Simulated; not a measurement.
**Run report: Si15Se (charge +2), geometry relaxation (part 1 of 2)**

System: Si15Se (defect cell, 16 atoms in the cell, total charge +2).
Method: DFT PBE, scalar-relativistic, plane waves, PAW, no spin polarisation.

The structure derives from an entry of the Crystallography Open Database. Figures and captions count atoms from 1; the log counts them from 0 in places.

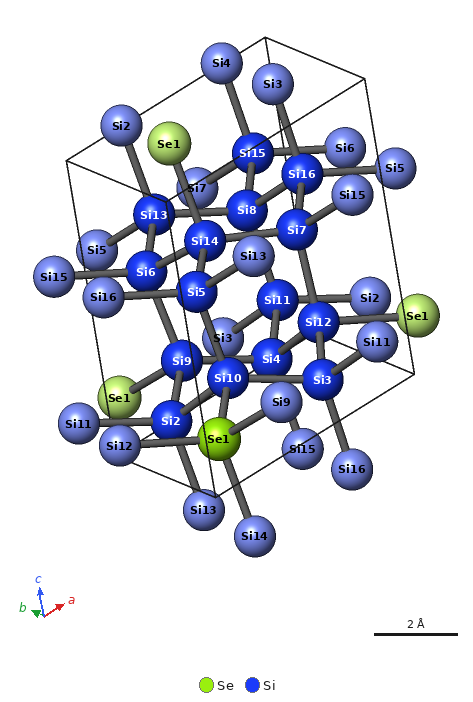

**Figure 1.** The input geometry (ball-and-stick view of the cell of the calculation, seen slightly off an axis; neighbours outside the cell are drawn fainter; atoms are numbered from 1 in the order of the input). Near neighbours in the crystal (not all of them lie inside the picture): Se has 4 Si at 2.52 to 2.58 Å; Si has 4 Si at 2.30 to 2.36 Å; Si has 1 Se at 2.52 to 2.58 Å and 3 Si at 2.30 to 2.36 Å.

## Input
```yaml
crystal:
  lattice:
    - [0.0, 5.46967665, -5.46967665]
    - [5.46967665, 5.46967665, 0.0]
    - [5.46967665, 0.0, -5.46967665]
  atoms:
    - { symbol: Se, position: [0.1170454744, 0.1344931793, 0.1302983707] }
    - { symbol: Si, position: [0.122017586, 0.6297395199, 0.1195235324] }
    - { symbol: Si, position: [0.6285640437, 0.120768783, 0.1194933205] }
    - { symbol: Si, position: [0.6262000699, 0.6297128311, 0.1195128618] }
    - { symbol: Si, position: [0.1220119267, 0.1208177494, 0.6285018215] }
    - { symbol: Si, position: [0.1219156873, 0.6274681435, 0.626185857] }
    - { symbol: Si, position: [0.6261111753, 0.1208537637, 0.628424929] }
    - { symbol: Si, position: [0.6251146678, 0.6242399065, 0.6230055472] }
    - { symbol: Si, position: [0.2580163908, 0.7268029705, 0.2535003198] }
    - { symbol: Si, position: [0.259040528, 0.2615674288, 0.2598734903] }
    - { symbol: Si, position: [0.7494190482, 0.7482088185, 0.2504193369] }
    - { symbol: Si, position: [0.7130857781, 0.2590096199, 0.2595730308] }
    - { symbol: Si, position: [0.2526600284, 0.7483516509, 0.747058353] }
    - { symbol: Si, position: [0.2578821306, 0.2572855051, 0.724979519] }
    - { symbol: Si, position: [0.7493969325, 0.7483916615, 0.7470279234] }
    - { symbol: Si, position: [0.7494139388, 0.2516496799, 0.7469244086] }
  host:
    lattice:
      - [0.0, 2.734838325, 2.734838325]
      - [2.734838325, 0.0, 2.734838325]
      - [2.734838325, 2.734838325, 0.0]
    atoms:
      - { symbol: Si, position: [0.75, 0.75, 0.75] }
      - { symbol: Si, position: [0.5, 0.5, 0.5] }
total_charge: 2
basis:
  ecutwfc: 420
  xc_grid: 2
kpoints:
  mp_grid: { grid: [2, 2, 2], shift: [0.0, 0.0, 0.0] }
hamiltonian:
  xc: pbe
scf:
  occupations: { method: gaussian, width: 0.01 }
output:
  forces: true
  stress: false
  eigenvalues: true
  charged_corrections:
    defect_position: [0.125, 0.125, 0.125]
    epsilon: [[12.9813, 0.0, 0.0], [0.0, 12.9813, 0.0], [0.0, 0.0, 12.9813]]
  write_density: true
  write_potential: true
  elf: true
  volumetric_format: npy
relax:
  adjacent_minimum: "off"
  f_tol: 0.025
  max_steps: 45
```

Hardware: 2 threads of Arm Neoverse V1, 24 GiB of memory available, shared host.

Command:
```bash
dft run input.yaml --threads 2 --pin off --max-ram 5120MiB --backend cpu --events-out ev --progress --plain --runs-dir out
```

## What the program printed
```
Engine: dft, aarch64-unknown-linux-gnu
Pseudopotentials: kind: paw
Pseudopotential: Se, paw, valence charge 16, recommended cutoff 420 eV (normal), Se.paw
Pseudopotential: Si, paw, valence charge 4, recommended cutoff 420 eV (normal), Si.paw
Functional definition: PBE
  parameter kappa = 0.804
  parameter beta = 0.06672455060314922
  exchange = pbe_x(kappa = kappa, mu = beta*pi^2/3)
  correlation = pbe_c(beta = beta)
Crystal: 16 atoms, lattice volume = 327.277 Å³
Basis set: ecut = 420 eV, 6375 PW (Γ), exchange–correlation on 108×108×108 points (8 copies of the dense FFT grid, shifted against one another)
Bands: 53, of which v1, the nominal top of the filled ones, is band 37 counted from 1 (36 counted from 0)
Symmetry: 1 space group operations
Space group: P1 (ITA 1), of the structure as read, at distance tolerance 6.9e-5 Å
k-points: 8
Non-local potential: Se, projectors of the file, l = 0: 2, l = 1: 2, l = 2: 3, l = 3: 1
Non-local potential: Si, projectors of the file, l = 0: 2, l = 1: 2, l = 2: 2
PAW form: soft (Blöchl's): semilocal exchange-correlation on the pseudo side does not see the compensation charge
PAW one-centre angular grid: Se, 590 points (default); XC on 64 Gauss nodes
PAW one-centre angular grid: Si, 110 points (default); XC on 64 Gauss nodes
Initial density: superposition of atomic densities (neutral atoms scaled as one to the charged cell's electrons: chi_scale 0, normalization atom), corrected by the library's trained network
Initial wavefunctions: pseudopotential atomic-orbital guess
Functional: x = pbe(κ = 0.804, μ = 0.2195149727645171), c = pbe(β = 0.06672455060314922)
SCF iter   1: F=—  HF=-15019.645403 eV  |F-HF|=—  |Δ(HF+E_count)|=         —  Δρ=2.77e-2  dr2=6.85e0  ethr=1.77e-3  ⟨swp⟩=6.9  Hψ=2035  notcnv=0  defer=30
preconditioner: auto → Resta (q_TF=auto, 2.129 Å⁻¹)  ε∞=5.2  [insulator: Δε(μ)=0.130 eV  Ē_g=8.057 eV  σ=0.010 eV  W_gap=1.00  n_scr=58 (ndim 8)  ℏωp=16.4 eV  f_vac=0.000  D(μ)=0.00/eV (n_scr^D=0)  ε∞_Penn≈5.2]
SCF iter   2: F=—  HF=-15017.767697 eV  |F-HF|=—  |Δ(HF+E_count)|=    1.88e0  Δρ=1.25e-2  dr2=5.29e-1  ethr=1.77e-3  ⟨swp⟩=5.0  Hψ=924  notcnv=0  defer=77
SCF iter   3: F=—  HF=-15017.498766 eV  |F-HF|=—  |Δ(HF+E_count)|=   2.69e-1  Δρ=6.03e-3  dr2=8.74e-2  ethr=7.15e-4  ⟨swp⟩=2.1  Hψ=788  notcnv=0  defer=68
SCF iter   4: F=—  HF=-15017.463025 eV  |F-HF|=—  |Δ(HF+E_count)|=   3.57e-2  Δρ=1.72e-3  dr2=9.20e-3  ethr=1.18e-4  ⟨swp⟩=2.4  Hψ=721  notcnv=0  defer=68
SCF iter   5: F=—  HF=-15017.463075 eV  |F-HF|=—  |Δ(HF+E_count)|=   4.95e-5  Δρ=9.07e-4  dr2=4.49e-3  ethr=1.24e-5  ⟨swp⟩=3.0  Hψ=730  notcnv=0  defer=68
SCF iter   6: F=—  HF=-15017.462911 eV  |F-HF|=—  |Δ(HF+E_count)|=   1.64e-4  Δρ=2.93e-4  dr2=3.95e-4  ethr=6.06e-6  ⟨swp⟩=1.2  Hψ=358  notcnv=0  defer=68
SCF iter   7: F=—  HF=-15017.463127 eV  |F-HF|=—  |Δ(HF+E_count)|=   2.16e-4  Δρ=1.08e-4  dr2=5.10e-5  ethr=5.33e-7  ⟨swp⟩=2.9  Hψ=679  notcnv=0  defer=68
SCF iter   8: F=—  HF=-15017.463168 eV  |F-HF|=—  |Δ(HF+E_count)|=   4.09e-5  Δρ=5.67e-5  dr2=1.68e-5  ethr=2.11e-8  ⟨swp⟩=28.6  Hψ=5086  notcnv=0
SCF iter   9: F=-15017.463168 eV  HF=-15017.463168 eV  |F-HF|=6.71e-8  |Δ(HF+E_count)|=   2.62e-7  Δρ=1.87e-5  dr2=1.61e-6  ethr=2.11e-8  ⟨swp⟩=12.5  Hψ=3183  notcnv=0
SCF 1 converged in 9 iterations: F = -15017.463168 eV  dr2 = 1.61e-6
  Residual-converged pass: ⟨swp⟩=1.0  Hψ=456  notcnv=0  max |occ|·‖R‖ = 6.9e-9 eV (tolerance 1.0e-8 eV)  dr2=1.61e-6  dr2_onsite=7.12e-8  max |Δocc| = 2.4e-10
  greatest PAW one-centre occupation: 1.000 electrons in one spin orbital (limit 2), on the Se atom at site 0 (counted from 0), in its partial waves of l = 2
relax step   1: F+E_penalty+E_count = -15017.46316838 eV  Δ(F+E_penalty+E_count) = +0.000e0 eV  max|allowed force component| = 4.832e-1 eV/Å  Δτ_max = 0.0000 Å  (9 SCF iters, dr2 threshold 1.56e-5 eV, accepted)
Initial density: handed on by an earlier stage of this run
Initial wavefunctions: those handed on with the density
iter 1 solved again at ethr=6.19e-5 eV; its pass at ethr=3.10e-3 eV (dr2=4.58e-2 eV) is discarded
SCF iter   1: F=—  HF=-15017.533035 eV  |F-HF|=—  |Δ(HF+E_count)|=         —  Δρ=5.15e-3  dr2=4.66e-2  ethr=6.19e-5  ⟨swp⟩=2.1  Hψ=1491  notcnv=0  defer=68
preconditioner: auto → Resta (q_TF=auto, 2.129 Å⁻¹)  ε∞=5.2  [insulator: Δε(μ)=0.015 eV  Ē_g=7.992 eV  σ=0.010 eV  W_gap=0.70  n_scr=58 (ndim 8)  ℏωp=16.4 eV  f_vac=0.000  D(μ)=16.73/eV (n_scr^D=168)  ε∞_Penn≈5.2]
SCF iter   2: F=—  HF=-15017.522605 eV  |F-HF|=—  |Δ(HF+E_count)|=   1.04e-2  Δρ=2.51e-3  dr2=8.89e-3  ethr=6.19e-5  ⟨swp⟩=2.0  Hψ=600  notcnv=0  defer=68
preconditioner: auto → Kerker (q_TF=auto, 2.129 Å⁻¹)  [metal: Δε(μ)=0.007 eV  Ē_g=7.992 eV  σ=0.010 eV  W_gap=0.37  n_scr=58 (ndim 8)  ℏωp=16.4 eV  f_vac=0.000  D(μ)=26.55/eV (n_scr^D=330)]
SCF iter   3: F=—  HF=-15017.521305 eV  |F-HF|=—  |Δ(HF+E_count)|=   1.30e-3  Δρ=4.67e-4  dr2=7.81e-4  ethr=1.20e-5  ⟨swp⟩=3.0  Hψ=746  notcnv=0  defer=68
SCF iter   4: F=—  HF=-15017.521335 eV  |F-HF|=—  |Δ(HF+E_count)|=   3.02e-5  Δρ=2.12e-4  dr2=2.20e-4  ethr=1.05e-6  ⟨swp⟩=1.8  Hψ=460  notcnv=0  defer=68
SCF iter   5: F=—  HF=-15017.521326 eV  |F-HF|=—  |Δ(HF+E_count)|=   9.32e-6  Δρ=8.06e-5  dr2=3.89e-5  ethr=2.97e-7  ⟨swp⟩=1.0  Hψ=356  notcnv=0  defer=68
SCF iter   6: F=-15017.521323 eV  HF=-15017.521327 eV  |F-HF|=3.58e-6  |Δ(HF+E_count)|=   6.64e-7  Δρ=3.43e-5  dr2=8.00e-6  ethr=1.97e-8  ⟨swp⟩=22.5  Hψ=4217  notcnv=0
SCF 2 converged in 6 iterations: F = -15017.521323 eV  dr2 = 8.00e-6
relax step   2: F+E_penalty+E_count = -15017.52132300 eV  Δ(F+E_penalty+E_count) = -5.815e-2 eV  max|allowed force component| = 1.163e-1 eV/Å  Δτ_max = 0.0820 Å  (6 SCF iters, dr2 threshold 1.46e-5 eV, accepted)
SCF iter   1: F=—  HF=-15017.525936 eV  |F-HF|=—  |Δ(HF+E_count)|=         —  Δρ=8.24e-4  dr2=3.64e-3  ethr=1.83e-5  ⟨swp⟩=3.0  Hψ=1010  notcnv=0  defer=68
preconditioner: auto → Resta (q_TF=auto, 2.129 Å⁻¹)  ε∞=5.2  [insulator: Δε(μ)=0.027 eV  Ē_g=7.989 eV  σ=0.010 eV  W_gap=0.94  n_scr=58 (ndim 8)  ℏωp=16.4 eV  f_vac=0.000  D(μ)=4.75/eV (n_scr^D=14)  ε∞_Penn≈5.2]
SCF iter   2: F=—  HF=-15017.525172 eV  |F-HF|=—  |Δ(HF+E_count)|=   7.64e-4  Δρ=3.01e-4  dr2=3.29e-4  ethr=4.92e-6  ⟨swp⟩=1.0  Hψ=488  notcnv=0  defer=68
SCF iter   3: F=—  HF=-15017.525098 eV  |F-HF|=—  |Δ(HF+E_count)|=   7.38e-5  Δρ=9.37e-5  dr2=2.69e-5  ethr=4.45e-7  ⟨swp⟩=2.1  Hψ=498  notcnv=0  defer=68
SCF iter   4: F=—  HF=-15017.525097 eV  |F-HF|=—  |Δ(HF+E_count)|=   8.70e-7  Δρ=4.04e-5  dr2=4.72e-6  ethr=3.63e-8  ⟨swp⟩=2.6  Hψ=671  notcnv=0  defer=68
SCF iter   5: F=-15017.525097 eV  HF=-15017.525097 eV  |F-HF|=7.56e-9  |Δ(HF+E_count)|=   2.90e-7  Δρ=7.33e-6  dr2=2.37e-7  ethr=1.14e-9  ⟨swp⟩=19.1  Hψ=3436  notcnv=0
SCF 3 converged in 5 iterations: F = -15017.525097 eV  dr2 = 2.37e-7
  Residual-converged pass: ⟨swp⟩=1.0  Hψ=456  notcnv=0  max |occ|·‖R‖ = 7.0e-9 eV (tolerance 1.0e-8 eV)  dr2=2.37e-7  dr2_onsite=1.79e-8  max |Δocc| = 2.4e-10
relax step   3: F+E_penalty+E_count = -15017.52509724 eV  Δ(F+E_penalty+E_count) = -3.774e-3 eV  max|allowed force component| = 5.609e-2 eV/Å  Δτ_max = 0.0085 Å  (5 SCF iters, dr2 threshold 8.45e-7 eV, accepted)
SCF iter   1: F=—  HF=-15017.519742 eV  |F-HF|=—  |Δ(HF+E_count)|=         —  Δρ=1.14e-3  dr2=4.30e-3  ethr=2.21e-4  ⟨swp⟩=3.5  Hψ=878  notcnv=0  defer=68
preconditioner: auto → Resta (q_TF=auto, 2.129 Å⁻¹)  ε∞=5.2  [insulator: Δε(μ)=0.158 eV  Ē_g=7.988 eV  σ=0.010 eV  W_gap=1.00  n_scr=58 (ndim 8)  ℏωp=16.4 eV  f_vac=0.000  D(μ)=0.00/eV (n_scr^D=0)  ε∞_Penn≈5.2]
SCF iter   2: F=—  HF=-15017.519044 eV  |F-HF|=—  |Δ(HF+E_count)|=   6.99e-4  Δρ=6.21e-4  dr2=1.11e-3  ethr=5.81e-6  ⟨swp⟩=2.0  Hψ=589  notcnv=0  defer=68
SCF iter   3: F=—  HF=-15017.518834 eV  |F-HF|=—  |Δ(HF+E_count)|=   2.10e-4  Δρ=6.29e-5  dr2=1.32e-5  ethr=1.50e-6  ⟨swp⟩=2.0  Hψ=533  notcnv=0  defer=68
SCF iter   4: F=—  HF=-15017.518811 eV  |F-HF|=—  |Δ(HF+E_count)|=   2.26e-5  Δρ=2.03e-5  dr2=1.87e-6  ethr=1.78e-8  ⟨swp⟩=2.0  Hψ=645  notcnv=0  defer=68
SCF iter   5: F=—  HF=-15017.518811 eV  |F-HF|=—  |Δ(HF+E_count)|=   1.10e-7  Δρ=7.10e-6  dr2=2.72e-7  ethr=2.52e-9  ⟨swp⟩=2.0  Hψ=634  notcnv=0  defer=68
SCF iter   6: F=-15017.518811 eV  HF=-15017.518811 eV  |F-HF|=2.27e-8  |Δ(HF+E_count)|=   1.71e-9  Δρ=2.25e-6  dr2=2.38e-8  ethr=1.35e-10  ⟨swp⟩=20.4  Hψ=3348  notcnv=0
SCF 4 converged in 6 iterations: F = -15017.518811 eV  dr2 = 2.38e-8
relax step   4: F+E_penalty+E_count = -15017.51881138 eV  Δ(F+E_penalty+E_count) = +6.286e-3 eV  max|allowed force component| = 2.148e-1 eV/Å  Δτ_max = 0.0230 Å  (6 SCF iters, rejected (line search))
SCF iter   1: F=—  HF=-15017.527314 eV  |F-HF|=—  |Δ(HF+E_count)|=         —  Δρ=6.86e-4  dr2=1.44e-3  ethr=3.05e-5  ⟨swp⟩=3.4  Hψ=946  notcnv=0  defer=71
preconditioner: auto → Resta (q_TF=auto, 2.129 Å⁻¹)  ε∞=5.2  [insulator: Δε(μ)=0.037 eV  Ē_g=7.988 eV  σ=0.010 eV  W_gap=0.99  n_scr=58 (ndim 8)  ℏωp=16.4 eV  f_vac=0.000  D(μ)=0.90/eV (n_scr^D=0)  ε∞_Penn≈5.2]
SCF iter   2: F=—  HF=-15017.527103 eV  |F-HF|=—  |Δ(HF+E_count)|=   2.11e-4  Δρ=3.68e-4  dr2=3.50e-4  ethr=1.95e-6  ⟨swp⟩=1.5  Hψ=496  notcnv=0  defer=68
SCF iter   3: F=—  HF=-15017.527067 eV  |F-HF|=—  |Δ(HF+E_count)|=   3.62e-5  Δρ=5.19e-5  dr2=8.87e-6  ethr=4.73e-7  ⟨swp⟩=2.9  Hψ=610  notcnv=0  defer=68
SCF iter   4: F=—  HF=-15017.527045 eV  |F-HF|=—  |Δ(HF+E_count)|=   2.12e-5  Δρ=1.38e-5  dr2=9.95e-7  ethr=1.20e-8  ⟨swp⟩=2.0  Hψ=631  notcnv=0  defer=68
SCF iter   5: F=—  HF=-15017.527045 eV  |F-HF|=—  |Δ(HF+E_count)|=   1.21e-7  Δρ=5.17e-6  dr2=1.49e-7  ethr=1.34e-9  ⟨swp⟩=2.0  Hψ=636  notcnv=0  defer=68
SCF iter   6: F=-15017.527045 eV  HF=-15017.527045 eV  |F-HF|=1.43e-8  |Δ(HF+E_count)|=   4.34e-8  Δρ=1.81e-6  dr2=1.50e-8  ethr=1.35e-10  ⟨swp⟩=19.1  Hψ=3271  notcnv=0
SCF 5 converged in 6 iterations: F = -15017.527045 eV  dr2 = 1.50e-8
relax step   5: F+E_penalty+E_count = -15017.52704530 eV  Δ(F+E_penalty+E_count) = -1.948e-3 eV  max|allowed force component| = 4.976e-2 eV/Å  Δτ_max = 0.0079 Å  (6 SCF iters, accepted)
SCF iter   1: F=—  HF=-15017.525905 eV  |F-HF|=—  |Δ(HF+E_count)|=         —  Δρ=6.05e-4  dr2=1.13e-3  ethr=9.78e-6  ⟨swp⟩=3.8  Hψ=962  notcnv=0  defer=68
preconditioner: auto → Resta (q_TF=auto, 2.129 Å⁻¹)  ε∞=5.2  [insulator: Δε(μ)=0.118 eV  Ē_g=7.988 eV  σ=0.010 eV  W_gap=1.00  n_scr=58 (ndim 8)  ℏωp=16.4 eV  f_vac=0.000  D(μ)=0.00/eV (n_scr^D=0)  ε∞_Penn≈5.2]
SCF iter   2: F=—  HF=-15017.525698 eV  |F-HF|=—  |Δ(HF+E_count)|=   2.06e-4  Δρ=3.18e-4  dr2=2.79e-4  ethr=1.53e-6  ⟨swp⟩=1.0  Hψ=488  notcnv=0  defer=68
SCF iter   3: F=—  HF=-15017.525642 eV  |F-HF|=—  |Δ(HF+E_count)|=   5.67e-5  Δρ=3.51e-5  dr2=4.03e-6  ethr=3.78e-7  ⟨swp⟩=2.1  Hψ=539  notcnv=0  defer=68
SCF iter   4: F=—  HF=-15017.525622 eV  |F-HF|=—  |Δ(HF+E_count)|=   2.00e-5  Δρ=8.57e-6  dr2=3.67e-7  ethr=5.45e-9  ⟨swp⟩=2.0  Hψ=648  notcnv=0  defer=68
SCF iter   5: F=-15017.525622 eV  HF=-15017.525622 eV  |F-HF|=5.01e-8  |Δ(HF+E_count)|=   9.19e-8  Δρ=2.81e-6  dr2=4.91e-8  ethr=1.35e-10  ⟨swp⟩=19.0  Hψ=3302  notcnv=0
SCF 6 converged in 5 iterations: F = -15017.525622 eV  dr2 = 4.91e-8
relax step   6: F+E_penalty+E_count = -15017.52562180 eV  Δ(F+E_penalty+E_count) = +1.423e-3 eV  max|allowed force component| = 8.137e-2 eV/Å  Δτ_max = 0.0123 Å  (5 SCF iters, rejected (line search))
SCF iter   1: F=—  HF=-15017.527657 eV  |F-HF|=—  |Δ(HF+E_count)|=         —  Δρ=3.67e-4  dr2=3.82e-4  ethr=7.12e-6  ⟨swp⟩=3.0  Hψ=943  notcnv=0  defer=71
preconditioner: auto → Resta (q_TF=auto, 2.129 Å⁻¹)  ε∞=5.2  [insulator: Δε(μ)=0.063 eV  Ē_g=7.988 eV  σ=0.010 eV  W_gap=1.00  n_scr=58 (ndim 8)  ℏωp=16.4 eV  f_vac=0.000  D(μ)=0.00/eV (n_scr^D=0)  ε∞_Penn≈5.2]
SCF iter   2: F=—  HF=-15017.527600 eV  |F-HF|=—  |Δ(HF+E_count)|=   5.71e-5  Δρ=1.91e-4  dr2=9.31e-5  ethr=5.16e-7  ⟨swp⟩=1.2  Hψ=494  notcnv=0  defer=68
SCF iter   3: F=—  HF=-15017.527563 eV  |F-HF|=—  |Δ(HF+E_count)|=   3.75e-5  Δρ=2.53e-5  dr2=2.08e-6  ethr=1.26e-7  ⟨swp⟩=3.0  Hψ=625  notcnv=0  defer=68
SCF iter   4: F=—  HF=-15017.527563 eV  |F-HF|=—  |Δ(HF+E_count)|=   2.39e-7  Δρ=4.94e-6  dr2=1.37e-7  ethr=2.81e-9  ⟨swp⟩=2.6  Hψ=578  notcnv=0  defer=68
SCF iter   5: F=-15017.527563 eV  HF=-15017.527563 eV  |F-HF|=7.63e-9  |Δ(HF+E_count)|=   5.11e-8  Δρ=1.55e-6  dr2=1.52e-8  ethr=1.35e-10  ⟨swp⟩=17.4  Hψ=3119  notcnv=0
SCF 7 converged in 5 iterations: F = -15017.527563 eV  dr2 = 1.52e-8
relax step   7: F+E_penalty+E_count = -15017.52756315 eV  Δ(F+E_penalty+E_count) = -5.178e-4 eV  max|allowed force component| = 1.792e-2 eV/Å  Δτ_max = 0.0041 Å  (5 SCF iters, accepted)
SCF iter   1: F=—  HF=-15017.527673 eV  |F-HF|=—  |Δ(HF+E_count)|=         —  Δρ=1.39e-4  dr2=7.02e-5  ethr=2.06e-7  ⟨swp⟩=2.1  Hψ=860  notcnv=0  defer=68
preconditioner: auto → Resta (q_TF=auto, 2.129 Å⁻¹)  ε∞=5.2  [insulator: Δε(μ)=0.074 eV  Ē_g=7.988 eV  σ=0.010 eV  W_gap=1.00  n_scr=58 (ndim 8)  ℏωp=16.4 eV  f_vac=0.000  D(μ)=0.00/eV (n_scr^D=0)  ε∞_Penn≈5.2]
SCF iter   2: F=—  HF=-15017.527635 eV  |F-HF|=—  |Δ(HF+E_count)|=   3.78e-5  Δρ=6.33e-5  dr2=1.26e-5  ethr=9.48e-8  ⟨swp⟩=1.0  Hψ=488  notcnv=0  defer=68
SCF iter   3: F=—  HF=-15017.527632 eV  |F-HF|=—  |Δ(HF+E_count)|=   2.62e-6  Δρ=7.84e-6  dr2=1.70e-7  ethr=1.71e-8  ⟨swp⟩=2.2  Hψ=557  notcnv=0  defer=68
SCF iter   4: F=-15017.527632 eV  HF=-15017.527632 eV  |F-HF|=2.03e-8  |Δ(HF+E_count)|=   2.51e-8  Δρ=1.97e-6  dr2=1.58e-8  ethr=1.35e-10  ⟨swp⟩=14.6  Hψ=3000  notcnv=0
SCF 8 converged in 4 iterations: F = -15017.527632 eV  dr2 = 1.58e-8
relax step   8: F+E_penalty+E_count = -15017.52763244 eV  Δ(F+E_penalty+E_count) = -6.929e-5 eV  max|allowed force component| = 1.320e-2 eV/Å  Δτ_max = 0.0015 Å  (4 SCF iters, accepted)
```

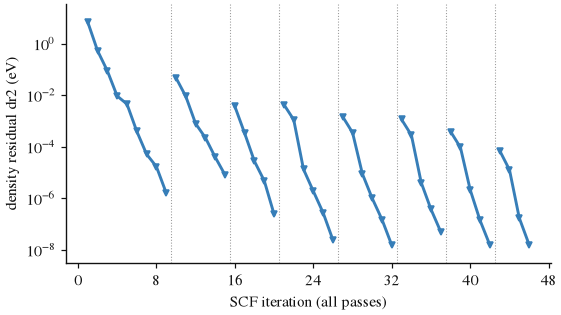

**Figure 2.** Convergence of the self-consistent field: density residual dr2 against the SCF iteration. The dotted lines part the SCF passes of the relaxation: geometry steps, rejected trials and re-solves on a re-selected basis. The 8 passes take 4 to 9 iterations each, 46 in all.

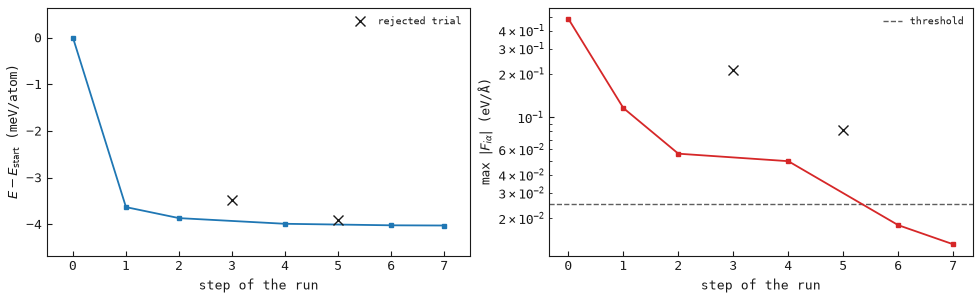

**Figure 3.** Progress of the relaxation, step by step (the first geometry is step 0 here and step 1 in the log).

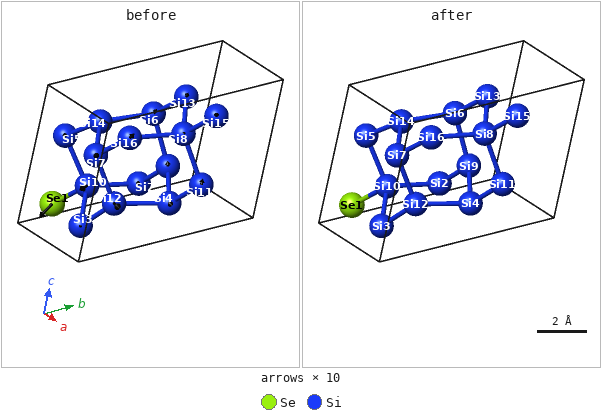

**Figure 4.** Before (left) and after (right) the relaxation, at one scale (ball-and-stick view of the cell of the calculation, seen slightly off an axis). The black arrows give the displacements, magnified 10 times. The largest move is that of Se1, 0.081 Å. Largest moves by element: Se 0.081 Å, Si 0.064 Å. The lattice vectors keep their values. Among the contacts that change: Se1–Si9 2.576 → 2.524 Å, Si3–Si12 2.305 → 2.352 Å, Se1–Si14 2.561 → 2.525 Å, Si4–Si9 2.332 → 2.363 Å. Among the angles that change: Si9–Se1–Si14 105.7° → 109.3°, Si10–Se1–Si12 113.2° → 109.7°, Se1–Si12–Si4 101.9° → 104.3°. Over 7 geometry steps the energy falls by 4.0 meV per atom. The largest force component goes from 0.48 to 0.013 eV/Å. The line search rejected the trial steps at points 3, 5 (counted from 0) and went back. (Atoms are counted from 1 in the order of the input.)

Cost: the PBE relaxation behind this (16 atoms in its input) took 41 s (wall time) on 2 threads of Arm Neoverse V1. The machine was shared with other jobs. The program was a development build.
